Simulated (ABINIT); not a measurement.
## Geometry relaxation, with input and output: Hf

- system: Hf (Im-3m, 1 atom in the cell)
- method: Kohn-Sham DFT of a periodic cell, r2SCAN with D3(BJ), JTH PAW PBE v2.0, no spin polarisation (ABINIT 10.8.3)

The structure derives from an entry of the Crystallography Open Database.

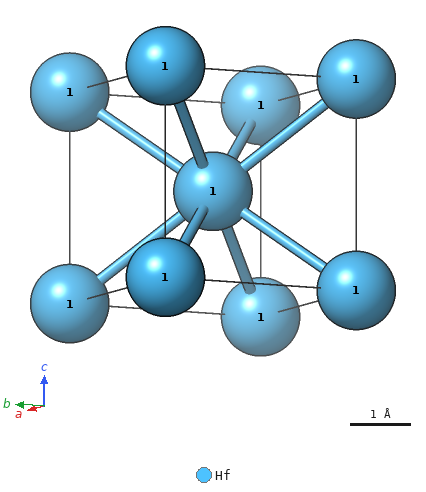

*The structure as given in the input (ball-and-stick view of the cell 2 times as large as that of the calculation, set on its symmetry axes, seen at an oblique angle; atoms are numbered from 1 in the order of the input).*

Key numbers:

| quantity | value |
| --- | --- |
| outcome | converged |
| space group (tolerance 0.01 Å) | Im-3m (229) |
| electrons treated | 12 |
| free energy | −252.9551 eV |
| dispersion energy | −0.2155 eV |
| Fermi energy | −2.058 eV |
| gap on the k-point mesh | none (metallic) |
| pressure | 0.04 GPa |
| final volume | 22.04 Å³ |
| largest force (length of the vector) at the end | under 0.001 eV/Å |
| final cell | a = 3.059 Å, b = 3.059 Å, c = 3.059 Å, α = 109.47°, β = 109.47°, γ = 109.47° |
| hardware | 1 thread of Intel Xeon @ 2.90GHz (Ice Lake), 192 GiB of memory available, shared host |
| wall time | 94 s |
| peak memory | 0.12 GiB |

Notes:

Spin–orbit coupling is left out, which matters for Hf.

Input file:
```python
import json, os
import numpy as np
from ase.optimize import BFGS
from ase.filters import FrechetCellFilter
from ase.units import GPa
from ase.calculators.mixing import SumCalculator
from dftd3.ase import DFTD3
from ase.calculators.abinit import Abinit, AbinitProfile
from ase.io import read

atoms = read('Hf.xyz')

profile = AbinitProfile(command='abinit', pp_paths=[os.path.abspath('pseudos')])
params = dict(
    pps='pawxml', xc='PBE',
    chksymtnons=0,
    tolsym=1e-05,
    ecut=544.2277,
    pawecutdg=1088.4554,
    kptopt=1,
    ngkpt=[10, 10, 10],
    nshiftk=1,
    shiftk=[0.0, 0.0, 0.0],
    ixc=-497498,
    usekden=1,
    pawxcdev=0,
    nband=10,
    occopt=3,
    tsmear=0.136,
    nstep=100,
    tolvrs=1e-08,
    prtwf=0,
    prtden=0,
    ecutsm=0.5,
)

atoms.calc = SumCalculator([Abinit(profile=profile, directory='run', **params), DFTD3(method='r2scan', damping='d3bj')])
opt = BFGS(FrechetCellFilter(atoms), trajectory='opt.traj')
converged = opt.run(fmax=0.05, steps=30)
print('converged', converged)
print('cell (A)', np.round(atoms.cell[:], 5).tolist())
energy = atoms.get_potential_energy()
forces = atoms.get_forces()
stress = atoms.get_stress()
print(f'energy {energy:.6f} eV')
print('forces (eV/A)')
print(np.round(forces, 5))
print('stress (GPa, Voigt, tension positive)', np.round(stress / GPa, 4))
json.dump(dict(energy=energy, forces=forces.tolist(), stress=stress.tolist(), cell=atoms.cell.tolist(), frac=atoms.get_scaled_positions(wrap=False).tolist()), open('results.json', 'w'))
```

File Hf.xyz:
```
1
Lattice="-1.8050000000 1.8050000000 1.8050000000 1.8050000000 -1.8050000000 1.8050000000 1.8050000000 1.8050000000 -1.8050000000" Properties=species:S:1:pos:R:3 pbc="T T T"
Hf     0.0000000000      0.0000000000      0.0000000000
```

File abinit.in:
```
chksymtnons 0
ecut 544.2277 eV
ecutsm 0.5
ixc -497498
kptopt 1
natom 1
nband 10
ngkpt
10 10 10
nshiftk 1
nsppol 1
nstep 100
occopt 3
pawecutdg 1088.4554 eV
pawxcdev 0
prtden 0
prtwf 0
shiftk
0.0 0.0 0.0
tolsym 1e-05
tolvrs 1e-08
tsmear 0.136 eV
usekden 1
#Definition of the unit cell
acell
1.00000000000000 1.00000000000000 1.00000000000000 Angstrom
rprim
-1.76612211860717 1.76612211860717 1.76612211860717
1.76612211860717 -1.76612211860717 1.76612211860717
1.76612211860717 1.76612211860717 -1.76612211860717
chkprim 0 # Allow non-primitive cells
#Definition of the atom types
ntypat 1
znucl 72
#Enumerate different atomic species
typat
 1
pseudos "./pseudos/Hf.GGA_PBE-JTH.xml"
#Definition of the atoms
xcart
0.00000000000000 0.00000000000000 0.00000000000000
chkexit 1 # abinit.exit file in the running directory terminates after the current SCF
```

Launched with:
```bash
python run.py
```

What the program printed:
```
Step          Energy          fmax
BFGS:    0     -252.922577        0.878945
BFGS:    1     -252.947918        0.372094
BFGS:    2     -252.955739        0.006175
converged True
cell (A) [[-1.76612, 1.76612, 1.76612], [1.76612, -1.76612, 1.76612], [1.76612, 1.76612, -1.76612]]
energy -252.955739 eV
forces (eV/A)
[[0. 0. 0.]]
stress (GPa, Voigt, tension positive) [-0.0449 -0.0449 -0.0449  0.      0.      0.    ]
```

Trajectory as extended XYZ (Å, eV, eV/Å), 3 frames, from step=0 to step=2:
```
1
Lattice="-1.8050 1.8050 1.8050 1.8050 -1.8050 1.8050 1.8050 1.8050 -1.8050" Properties=species:S:1:pos:R:3:forces:R:3 step=0 energy=-252.92258
Hf    0.0000    0.0000    0.0000    0.0000   0.0000   0.0000
1
Lattice="-1.7825 1.7825 1.7825 1.7825 -1.7825 1.7825 1.7825 1.7825 -1.7825" Properties=species:S:1:pos:R:3:forces:R:3 step=1 energy=-252.94792
Hf    0.0000    0.0000    0.0000    0.0000   0.0000   0.0000
1
Lattice="-1.7661 1.7661 1.7661 1.7661 -1.7661 1.7661 1.7661 1.7661 -1.7661" Properties=species:S:1:pos:R:3:forces:R:3 step=2 energy=-252.95574
Hf    0.0000    0.0000    0.0000    0.0000   0.0000   0.0000
```
